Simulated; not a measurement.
Here is a crystal structure:

```
B P
1.0
     4.47667    0.00000    0.00000
     0.00000    4.47667    0.00000
     0.00000    0.00000    4.47667
B P
4 4
Direct
  0.00000 0.00000 0.00000
  0.00000 0.50000 0.50000
  0.50000 0.00000 0.50000
  0.50000 0.50000 0.00000
  0.25000 0.25000 0.25000
  0.25000 0.75000 0.75000
  0.75000 0.25000 0.75000
  0.75000 0.75000 0.25000
```

### Describe what this structure looks like.

The compound is BP. It belongs to space group F-43m (No. 216) and has a face-centred cubic lattice. Type of structure: zinc blende (sphalerite type). In the cell are 4 B, 4 P, which makes 4 formula units. B is coordinated by four P in a tetrahedral arrangement at 1.94 Å. Each P is bonded to four B in a tetrahedral arrangement at 1.94 Å. The bonds build a three-dimensional framework.

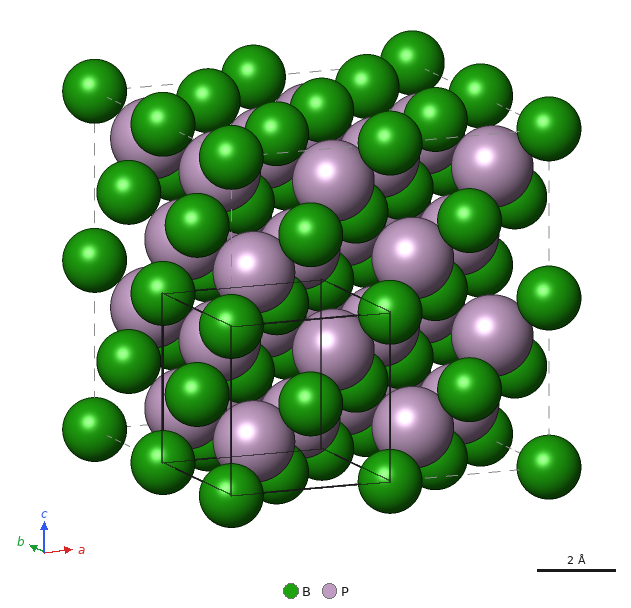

Space-filling drawing of the structure, looking slightly off an axis. Solid lines give the conventional unit cell, repeated here 2×2×2 times. Colours: boron green, phosphorus pink.

It goes back to a structure as deposited in the Crystallography Open Database. The cell was then strained or its atoms displaced on purpose. It went into a calculation with the program.

The run behind this (2 atoms in its input) needed 1.3 s of wall time on one thread of Intel Xeon 6975P-C (Granite Rapids), with a peak memory of 0.37 GiB. Launch command: `dft run input.yaml --threads 1 --pin off --max-ram 3072MiB --backend cpu --events-out ev --progress --plain --runs-dir out`. The host was shared, so the time is rough. The program was a development build.
